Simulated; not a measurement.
System: Cu₃Sn, space group Fm-3m (No. 225).

Structure:
```yaml
crystal:
  lattice:
    - [0.00000, 3.02604, 3.02604]
    - [3.02604, 0.00000, 3.02604]
    - [3.02604, 3.02604, 0.00000]
  atoms:
    - { symbol: Cu, position: [0.50000, 0.50000, 0.50000] }
    - { symbol: Cu, position: [0.75000, 0.75000, 0.75000] }
    - { symbol: Cu, position: [0.25000, 0.25000, 0.25000] }
    - { symbol: Sn, position: [0.00000, 0.00000, 0.00000] }
```

How it was computed, with an electronic-structure code: all atoms of one element of a crystal moved along a line, all else fixed, by plane-wave density functional theory with PAW datasets, free energies less that of the undisturbed cell; scalar-relativistic. Level: PBEsol, no spin polarisation.

wave cutoff 420 eV; k mesh 14×14×14; occupations Gaussian; smearing width 0.15 eV; k shift (0, 0, 0) (mesh steps); start relaxed; moved element Cu; direction (1, 0, 0) (Cartesian unit vector).

Predict the energy change and force along the direction (sum over moved atoms) against displacement. The displacement takes the values −0.20, −0.10, 0.00, 0.05, 0.15 Å.

The energy rises on both sides of the starting structure, which is therefore the lowest of these points. The energy change is 0.1588 eV/cell at displacement −0.20 Å and 0.0891 eV/cell at 0.15 Å; the lowest computed point is at displacement 0.00 Å (0.0000 eV/cell), and no other minimum shows among the points. The force along the direction (sum over moved atoms) falls from 1.60 eV/Å at displacement −0.20 Å to −1.19 eV/Å at 0.15 Å, and changes sign near 0.00 Å.

```json
{"displacement (Å)": "-0.20", "energy change (eV/cell)": "0.1588", "force along the direction (sum over moved atoms) (eV/Å)": "1.60"}
{"displacement (Å)": "-0.10", "energy change (eV/cell)": "0.0395", "force along the direction (sum over moved atoms) (eV/Å)": "0.79"}
{"displacement (Å)": "0.00", "energy change (eV/cell)": "0.0000", "force along the direction (sum over moved atoms) (eV/Å)": "0.00"}
{"displacement (Å)": "0.05", "energy change (eV/cell)": "0.0099", "force along the direction (sum over moved atoms) (eV/Å)": "-0.40"}
{"displacement (Å)": "0.15", "energy change (eV/cell)": "0.0891", "force along the direction (sum over moved atoms) (eV/Å)": "-1.19"}
```

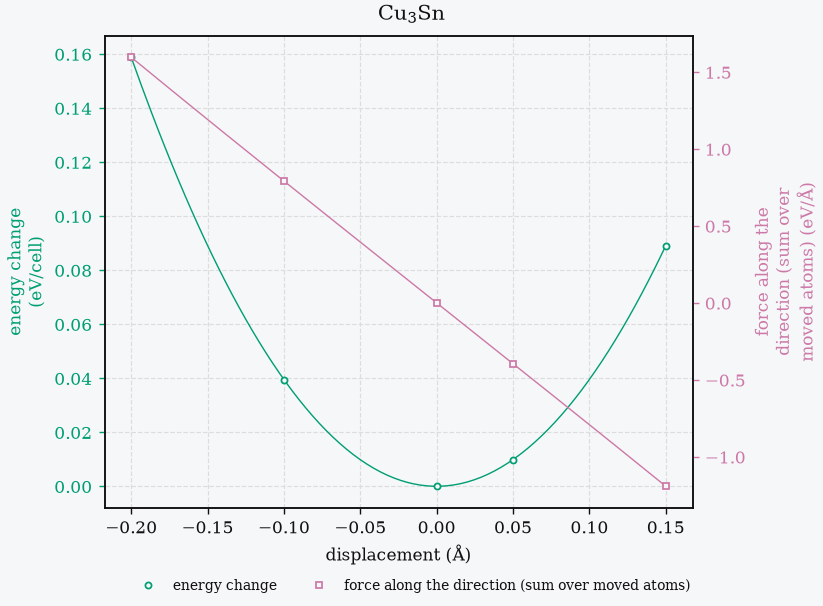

Run times: 5 of the runs behind this (PBEsol single point; inputs of 4 atoms) needed 5.8 to 23 s of wall time each (median 23 s), on one thread of Intel Xeon 6975P-C (Granite Rapids). Launch command: `dft run input.yaml --threads 1 --pin off --max-ram 2560MiB --backend cpu --events-out ev --progress --plain --runs-dir out`. The hosts were shared, and the program was a development build.
